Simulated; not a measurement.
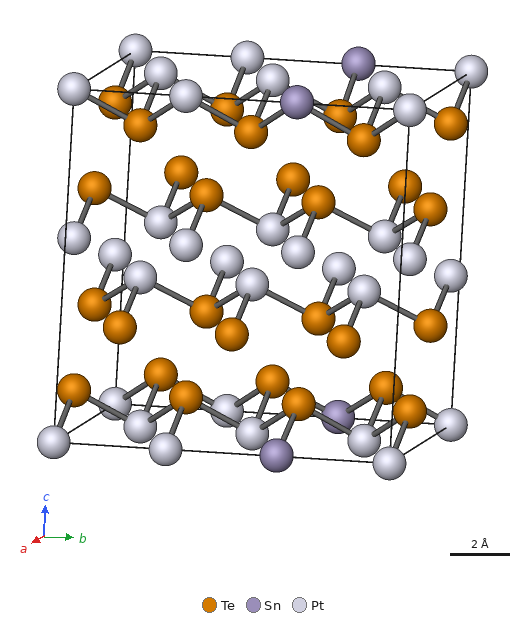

*The structure as given in the input (ball-and-stick view of the cell of the calculation, seen slightly off an axis).*

**Geometry relaxation, with input and output: SnPt17Te24 (part 1 of 3)**

- system: SnPt17Te24 (defect cell, 42 atoms in the cell)
- method: DFT PBE, scalar-relativistic, plane waves, PAW, spin-polarised

The structure derives from an entry of the Crystallography Open Database.

## What the program printed
```
settings of this run that can trade accuracy for cost: output.eigenvalues: false. Do not mix this run's numbers with those of runs without the same settings; the input reference describes each key
Engine: dft, aarch64-unknown-linux-gnu
Pseudopotentials: kind: paw
Pseudopotential: Te, paw, valence charge 16, recommended cutoff 420 eV (normal), Te.paw
Pseudopotential: Sn, paw, valence charge 14, recommended cutoff 420 eV (normal), Sn.paw
Pseudopotential: Pt, paw, valence charge 18, recommended cutoff 420 eV (normal), Pt.paw
Functional definition: PBE
  parameter kappa = 0.804
  parameter beta = 0.06672455060314922
  exchange = pbe_x(kappa = kappa, mu = beta*pi^2/3)
  correlation = pbe_c(beta = beta)
Crystal: 42 atoms, lattice volume = 974.881 Å³
Basis set: ecut = 420 eV, 19017 PW (Γ), exchange–correlation on 96×160×162 points (8 copies of the dense FFT grid, shifted against one another)
Bands: 425, of which v1, the nominal top of the filled ones, is band 352 counted from 1 (351 counted from 0)
Symmetry: 1 space group operations
Space group: P1 (ITA 1), of the structure as read, at distance tolerance 9.9e-5 Å
Magnetic group: BNS 1.1 (UNI 1), of the structure as read, at distance tolerance 9.9e-5 Å
k-points: 2
Non-local potential: Te, projectors of the file, l = 0: 2, l = 1: 2, l = 2: 2, l = 3: 2
Non-local potential: Sn, projectors of the file, l = 0: 2, l = 1: 2, l = 2: 2, l = 3: 2
Non-local potential: Pt, projectors of the file, l = 0: 3, l = 1: 2, l = 2: 2, l = 3: 1
PAW form: soft (Blöchl's): semilocal exchange-correlation on the pseudo side does not see the compensation charge
PAW one-centre angular grid: Te, 590 points (default); XC on 64 Gauss nodes
PAW one-centre angular grid: Sn, 590 points (default); XC on 64 Gauss nodes
PAW one-centre angular grid: Pt, 590 points (default); XC on 64 Gauss nodes
Initial density: superposition of atomic densities (chi_scale 0.1, normalization cell)
Starting moments: Σ|m| = 3.5 μB on 7 of 42 sites
Initial wavefunctions: pseudopotential atomic-orbital guess
Functional: x = pbe(κ = 0.804, μ = 0.2195149727645171), c = pbe(β = 0.06672455060314922)
SCF iter   1: F=—  HF=-386449.369031 eV  |F-HF|=—  |Δ(HF+E_count)|=         —  Δρ=2.78e-2 (↑2.78e-2 ↓2.75e-2)  dr2=2.72e1  dr2_m=9.86e-2  M=0.780 μB ∫|m|=1.237 μB  β_m=0.30  ethr=3.10e-3  ⟨swp⟩=6.0  Hψ=6208  notcnv=0  defer=36
Mixer restart at iter 1: flushing history
preconditioner: auto → Resta (q_TF=auto, 2.584 Å⁻¹)  ε∞=6.8  [insulator: Δε(μ)=0.091 eV  Ē_g=8.781 eV  σ=0.050 eV  W_gap=0.60  n_scr=276 (ndim 8)  ℏωp=21.2 eV  f_vac=0.004  D(μ)=19.80/eV (n_scr^D=116)  ε∞_Penn≈6.8]
spin=Collinear: Resta preconditioning applied to the charge; magnetization (m = ρ↑ − ρ↓) channel mixes plain (no charge-response kernel on spin).
SCF iter   2: F=—  HF=-386446.009796 eV  |F-HF|=—  |Δ(HF+E_count)|=    3.36e0  Δρ=1.63e-2 (↑1.63e-2 ↓1.63e-2)  dr2=7.03e0  dr2_m=5.72e-2  M=0.590 μB ∫|m|=1.000 μB  β_m=0.44  ethr=3.10e-3  ⟨swp⟩=2.0  Hψ=2053  notcnv=0  defer=249
SCF iter   3: F=—  HF=-386445.377024 eV  |F-HF|=—  |Δ(HF+E_count)|=   6.33e-1  Δρ=6.54e-3 (↑6.40e-3 ↓6.54e-3)  dr2=1.27e0  dr2_m=1.41e-2  M=0.384 μB ∫|m|=0.620 μB  β_m=0.65  ethr=9.99e-4  ⟨swp⟩=2.0  Hψ=2202  notcnv=0  defer=255
SCF iter   4: F=—  HF=-386445.429105 eV  |F-HF|=—  |Δ(HF+E_count)|=   5.21e-2  Δρ=2.09e-3 (↑2.06e-3 ↓2.09e-3)  dr2=5.15e-1  dr2_m=8.25e-4  M=0.160 μB ∫|m|=0.258 μB  β_m=0.57  ethr=1.80e-4  ⟨swp⟩=2.0  Hψ=2056  notcnv=0  defer=256
SCF iter   5: F=—  HF=-386445.393886 eV  |F-HF|=—  |Δ(HF+E_count)|=   3.52e-2  Δρ=6.99e-4 (↑6.35e-4 ↓6.99e-4)  dr2=1.82e-2  dr2_m=3.34e-4  M=0.107 μB ∫|m|=0.178 μB  β_m=0.72  ethr=7.32e-5  ⟨swp⟩=2.0  Hψ=1724  notcnv=0  defer=256
SCF iter   6: F=—  HF=-386445.400242 eV  |F-HF|=—  |Δ(HF+E_count)|=         —  Δρ=2.80e-4 (↑2.72e-4 ↓2.80e-4)  dr2=2.75e-3  dr2_m=6.19e-5  M=0.046 μB ∫|m|=0.073 μB  β_m=0.72  ethr=2.58e-6  ⟨swp⟩=2.0  Hψ=2329  notcnv=0  defer=256
SCF iter   7: F=—  HF=-386445.401788 eV  |F-HF|=—  |Δ(HF+E_count)|=   1.55e-3  Δρ=1.32e-4 (↑1.29e-4 ↓1.32e-4)  dr2=8.78e-4  dr2_m=1.68e-5  M=0.028 μB ∫|m|=0.043 μB  β_m=0.86  ethr=3.91e-7  ⟨swp⟩=2.0  Hψ=2233  notcnv=0  defer=256
SCF iter   8: F=—  HF=-386445.402333 eV  |F-HF|=—  |Δ(HF+E_count)|=   5.45e-4  Δρ=9.79e-5 (↑9.74e-5 ↓9.79e-5)  dr2=9.95e-4  dr2_m=3.74e-6  M=0.014 μB ∫|m|=0.021 μB  β_m=0.77  ethr=1.25e-7  ⟨swp⟩=2.5  Hψ=2988  notcnv=0  defer=256
SCF iter   9: F=—  HF=-386445.402354 eV  |F-HF|=—  |Δ(HF+E_count)|=   2.09e-5  Δρ=2.08e-5 (↑2.08e-5 ↓1.95e-5)  dr2=4.08e-5  dr2_m=4.99e-7  M=0.005 μB ∫|m|=0.007 μB  β_m=0.78  ethr=1.25e-7  ⟨swp⟩=2.0  Hψ=2133  notcnv=0  defer=256
SCF iter  10: F=-386445.402350 eV  HF=-386445.402364 eV  |F-HF|=1.48e-5  |Δ(HF+E_count)|=   1.09e-5  Δρ=1.26e-5 (↑1.25e-5 ↓1.26e-5)  dr2=1.89e-5  dr2_m=1.43e-7  M=0.002 μB ∫|m|=0.004 μB  ethr=5.79e-9  ⟨swp⟩=2.0  Hψ=4483  notcnv=0
WARN: the starting moments were not kept: the SCF closed with an absolute magnetisation of 3.6e-3 μB, where they sum to 3.5 μB in size (7 sites). That is at most 0.1 of that sum. Measured as dr2_m measures the in/out step, that magnetisation stands 9.2e-8 eV from none, at or under the dr2_threshold of 6.3e-5 eV: it is no larger than a step whose dr2_m would equal this threshold. The system may hold no moment; this SCF shows only that its start led to no more than that. To try another start: raise the starting moments (crystal.atoms[].spin, magnetization.per_species, magnetization.initial_magnetization, or on a non-collinear deck that types none of these the spinor_matrix: blocks that start its atoms; where the total moment is fixed, keep their sum and leave initial_magnetization as it is; typed ones take the place of any that the run laid by itself, positive ones on a crystal's lanthanoids without a Hubbard term where scf.initial_density.shell_occupations: [] is typed) or, if the notice of its spin-set hold's release reads "site moments contracting" or "site moments show no strong build", lengthen the hold (scf.mixing.spin_hold: { on: { confirm: 4 } }). Each may lead to a state that holds a moment. A second SCF, from the converged charge density, with the starting moments and any scf.initial_density.shell_occupations laid on it anew, would have followed, and was not run: the deck does not ask for one (magnetization.retry_lost_moments is false, the default). To let it run, set magnetization.retry_lost_moments: true and run the deck again, where that key's refused combinations let it; where memory then withholds it, that run's warning says so.
SCF 1 converged in 10 iterations: F = -386445.402350 eV  dr2 = 1.89e-5
  greatest PAW one-centre occupation: 1.000 electrons in one spin orbital (limit 2), on the Pt atom at site 28 (counted from 0), in its partial waves of l = 0
relax step   1: F+E_penalty+E_count = -386445.40234972 eV  Δ(F+E_penalty+E_count) = +0.000e0 eV  max|allowed force component| = 1.940e0 eV/Å  Δτ_max = 0.0000 Å  (10 SCF iters, dr2 threshold 6.25e-5 eV, accepted)
Initial density: handed on by an earlier stage of this run
Starting moments: Σ|m| = 3.5 μB on 7 of 42 sites; this step starts from the density that it was given
Initial wavefunctions: those handed on with the density
iter 1 solved again at ethr=4.31e-5 eV; its pass at ethr=3.10e-3 eV (dr2=3.03e-1 eV) is discarded
SCF iter   1: F=—  HF=-386446.756050 eV  |F-HF|=—  |Δ(HF+E_count)|=         —  Δρ=4.06e-3 (↑4.06e-3 ↓4.06e-3)  dr2=3.05e-1  dr2_m=1.13e-1  M=-0.006 μB ∫|m|=0.116 μB  β_m=0.30  ethr=4.31e-5  ⟨swp⟩=2.0  Hψ=6490  notcnv=0  defer=246
preconditioner: auto → Resta (q_TF=auto, 2.584 Å⁻¹)  ε∞=6.7  [insulator: Δε(μ)=0.111 eV  Ē_g=8.852 eV  σ=0.050 eV  W_gap=0.88  n_scr=276 (ndim 8)  ℏωp=21.2 eV  f_vac=0.011  D(μ)=8.29/eV (n_scr^D=34)  ε∞_Penn≈6.7]
spin=Collinear: Resta preconditioning applied to the charge; magnetization (m = ρ↑ − ρ↓) channel mixes plain (no charge-response kernel on spin).
SCF iter   2: F=—  HF=-386446.821672 eV  |F-HF|=—  |Δ(HF+E_count)|=   6.56e-2  Δρ=2.98e-3 (↑2.90e-3 ↓2.98e-3)  dr2=7.41e-2  dr2_m=5.83e-2  M=-0.004 μB ∫|m|=0.087 μB  β_m=0.57  ethr=4.31e-5  ⟨swp⟩=1.0  Hψ=1700  notcnv=0  defer=250
SCF iter   3: F=—  HF=-386446.922637 eV  |F-HF|=—  |Δ(HF+E_count)|=   1.01e-1  Δρ=8.97e-4 (↑8.54e-4 ↓8.97e-4)  dr2=3.49e-2  dr2_m=3.33e-3  M=-0.002 μB ∫|m|=0.028 μB  β_m=0.58  ethr=1.05e-5  ⟨swp⟩=2.0  Hψ=2371  notcnv=0  defer=253
SCF iter   4: F=—  HF=-386446.927932 eV  |F-HF|=—  |Δ(HF+E_count)|=   5.30e-3  Δρ=2.49e-4 (↑2.47e-4 ↓2.49e-4)  dr2=4.28e-3  dr2_m=1.04e-4  M=-0.001 μB ∫|m|=0.010 μB  β_m=0.70  ethr=4.95e-6  ⟨swp⟩=1.8  Hψ=1756  notcnv=0  defer=254
SCF iter   5: F=—  HF=-386446.927984 eV  |F-HF|=—  |Δ(HF+E_count)|=   5.13e-5  Δρ=8.80e-5 (↑8.80e-5 ↓8.59e-5)  dr2=5.12e-4  dr2_m=1.01e-6  M=-0.000 μB ∫|m|=0.002 μB  β_m=0.72  ethr=6.08e-7  ⟨swp⟩=2.0  Hψ=2237  notcnv=0  defer=254
SCF iter   6: F=—  HF=-386446.928034 eV  |F-HF|=—  |Δ(HF+E_count)|=   5.03e-5  Δρ=4.54e-5 (↑4.54e-5 ↓4.50e-5)  dr2=2.07e-4  dr2_m=1.34e-6  M=-0.000 μB ∫|m|=0.001 μB  β_m=0.71  ethr=7.27e-8  ⟨swp⟩=2.0  Hψ=3020  notcnv=0  defer=254
SCF iter   7: F=-386446.928001 eV  HF=-386446.928036 eV  |F-HF|=3.49e-5  |Δ(HF+E_count)|=   2.12e-6  Δρ=1.84e-5 (↑1.84e-5 ↓1.84e-5)  dr2=5.64e-5  dr2_m=2.42e-7  M=-0.000 μB ∫|m|=0.000 μB  ethr=1.42e-8  ⟨swp⟩=2.0  Hψ=4978  notcnv=0
the starting moments were not kept: the SCF closed with an absolute magnetisation of 3.5e-4 μB, where they sum to 3.5 μB in size (7 sites). That is at most 0.1 of that sum. Measured as dr2_m measures the in/out step, that magnetisation stands 2.0e-9 eV from none, at or under the dr2_threshold of 1.0e-4 eV: it is no larger than a step whose dr2_m would equal this threshold.
SCF 2 converged in 7 iterations: F = -386446.928001 eV  dr2 = 5.64e-5
[... from here on the iterations of each SCF are left out, up to the last one ...]
relax step   2: F+E_penalty+E_count = -386446.92800118 eV  Δ(F+E_penalty+E_count) = -1.526e0 eV  max|allowed force component| = 4.762e-1 eV/Å  Δτ_max = 0.1965 Å  (7 SCF iters, dr2 threshold 1.00e-4 eV, accepted)
preconditioner: auto → Resta (q_TF=auto, 2.584 Å⁻¹)  ε∞=6.6  [insulator: Δε(μ)=0.175 eV  Ē_g=8.954 eV  σ=0.050 eV  W_gap=0.99  n_scr=276 (ndim 8)  ℏωp=21.2 eV  f_vac=0.015  D(μ)=1.28/eV (n_scr^D=0)  ε∞_Penn≈6.6]
spin=Collinear: Resta preconditioning applied to the charge; magnetization (m = ρ↑ − ρ↓) channel mixes plain (no charge-response kernel on spin).
the starting moments were not kept: the SCF closed with an absolute magnetisation of 2.3e-5 μB, where they sum to 3.5 μB in size (7 sites). That is at most 0.1 of that sum. Measured as dr2_m measures the in/out step, that magnetisation stands 9.5e-12 eV from none, at or under the dr2_threshold of 1.4e-5 eV: it is no larger than a step whose dr2_m would equal this threshold.
SCF 3 converged in 8 iterations: F = -386446.811151 eV  dr2 = 3.47e-6
relax step   3: F+E_penalty+E_count = -386446.81115095 eV  Δ(F+E_penalty+E_count) = +1.169e-1 eV  max|allowed force component| = 6.012e-1 eV/Å  Δτ_max = 0.1482 Å  (8 SCF iters, dr2 threshold 1.42e-5 eV, rejected (line search))
preconditioner: auto → Resta (q_TF=auto, 2.584 Å⁻¹)  ε∞=6.7  [insulator: Δε(μ)=0.142 eV  Ē_g=8.899 eV  σ=0.050 eV  W_gap=0.95  n_scr=276 (ndim 8)  ℏωp=21.2 eV  f_vac=0.012  D(μ)=4.03/eV (n_scr^D=8)  ε∞_Penn≈6.7]
spin=Collinear: Resta preconditioning applied to the charge; magnetization (m = ρ↑ − ρ↓) channel mixes plain (no charge-response kernel on spin).
the starting moments were not kept: the SCF closed with an absolute magnetisation of 5.9e-6 μB, where they sum to 3.5 μB in size (7 sites). That is at most 0.1 of that sum. Measured as dr2_m measures the in/out step, that magnetisation stands 4.2e-13 eV from none, at or under the dr2_threshold of 1.0e-7 eV: it is no larger than a step whose dr2_m would equal this threshold.
SCF 4 converged in 9 iterations: F = -386447.069490 eV  dr2 = 9.57e-8
relax step   4: F+E_penalty+E_count = -386447.06949018 eV  Δ(F+E_penalty+E_count) = -1.415e-1 eV  max|allowed force component| = 1.114e-1 eV/Å  Δτ_max = 0.0712 Å  (9 SCF iters, accepted)
preconditioner: auto → Resta (q_TF=auto, 2.584 Å⁻¹)  ε∞=6.7  [insulator: Δε(μ)=0.155 eV  Ē_g=8.905 eV  σ=0.050 eV  W_gap=0.97  n_scr=276 (ndim 8)  ℏωp=21.2 eV  f_vac=0.012  D(μ)=3.05/eV (n_scr^D=8)  ε∞_Penn≈6.7]
spin=Collinear: Resta preconditioning applied to the charge; magnetization (m = ρ↑ − ρ↓) channel mixes plain (no charge-response kernel on spin).
the starting moments were not kept: the SCF closed with an absolute magnetisation of 4.1e-6 μB, where they sum to 3.5 μB in size (7 sites). That is at most 0.1 of that sum. Measured as dr2_m measures the in/out step, that magnetisation stands 1.7e-13 eV from none, at or under the dr2_threshold of 1.0e-7 eV: it is no larger than a step whose dr2_m would equal this threshold.
SCF 5 converged in 9 iterations: F = -386447.070678 eV  dr2 = 2.06e-8
relax step   5: F+E_penalty+E_count = -386447.07067817 eV  Δ(F+E_penalty+E_count) = -1.188e-3 eV  max|allowed force component| = 7.235e-2 eV/Å  Δτ_max = 0.0305 Å  (9 SCF iters, accepted)
preconditioner: auto → Resta (q_TF=auto, 2.584 Å⁻¹)  ε∞=6.7  [insulator: Δε(μ)=0.158 eV  Ē_g=8.905 eV  σ=0.050 eV  W_gap=0.97  n_scr=276 (ndim 8)  ℏωp=21.2 eV  f_vac=0.012  D(μ)=2.74/eV (n_scr^D=4)  ε∞_Penn≈6.7]
spin=Collinear: Resta preconditioning applied to the charge; magnetization (m = ρ↑ − ρ↓) channel mixes plain (no charge-response kernel on spin).
the starting moments were not kept: the SCF closed with an absolute magnetisation of 2.3e-6 μB, where they sum to 3.5 μB in size (7 sites). That is at most 0.1 of that sum. Measured as dr2_m measures the in/out step, that magnetisation stands 8.1e-14 eV from none, at or under the dr2_threshold of 1.0e-7 eV: it is no larger than a step whose dr2_m would equal this threshold.
SCF 6 converged in 9 iterations: F = -386447.072692 eV  dr2 = 1.94e-8
relax step   6: F+E_penalty+E_count = -386447.07269150 eV  Δ(F+E_penalty+E_count) = -2.013e-3 eV  max|allowed force component| = 6.086e-2 eV/Å  Δτ_max = 0.0251 Å  (9 SCF iters, accepted)
```

Cost: the run behind this (42 atoms in its input) took 2.8 min of wall time on 8 threads of Arm Neoverse V2, with a peak memory of 5.9 GiB. The command was `dft run input.yaml --threads 8 --pin off --max-ram 16384MiB --backend cpu --events-out ev --progress --plain --runs-dir out`. The host was shared, and the program was a development build.
